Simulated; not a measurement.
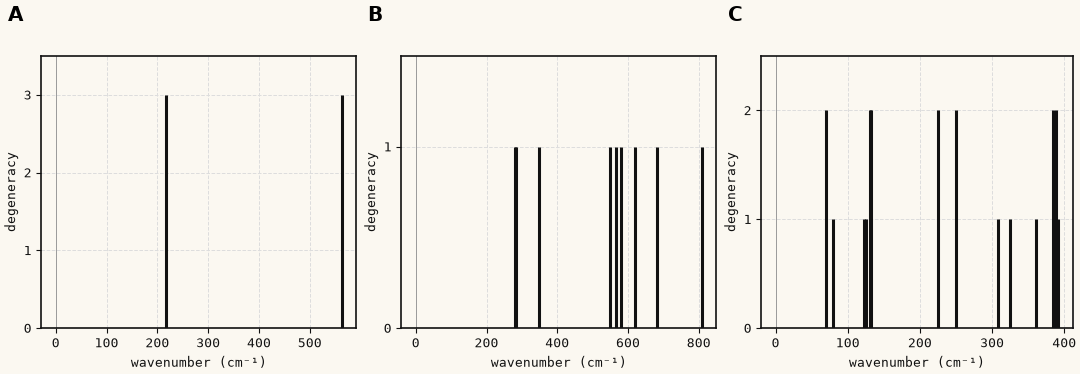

Each panel shows the zone-centre optical phonon frequencies (the three acoustic modes are left out) for one of these solids: CrB, Cmcm (No. 63), 8.4 Å³/atom; HfO₂, Fm-3m (No. 225), 11.0 Å³/atom; SnP₃, R-3m (No. 166), 21.6 Å³/atom.

Calculation: harmonic phonon frequencies at the zone centre with atoms at rest in the given cell, without the long-range term of polar modes, the three translations left out, imaginary frequencies are negative; plane waves with PAW datasets, Γ-centred k mesh. Level: PBE, no spin polarisation.

**Match the panels to the solids.**

A is HfO₂ (modes from 216.0 to 563.3 cm⁻¹); B is CrB (modes from 280.5 to 809.1 cm⁻¹); C is SnP₃ (modes from 69.7 to 391.8 cm⁻¹).

For CrB, limits of the calculation: metal sensitive to the k mesh; no spin polarisation, a magnetic state may lie lower.

For SnP₃, limits of the calculation: metal sensitive to the k mesh.

Run times: 3 timed runs behind this (PBE phonon) took 71 s to 24 min of wall time each, on one thread of Intel Xeon at 2.5 GHz (Skylake/Cascade Lake). The hosts were shared with other jobs. The program was a development build.
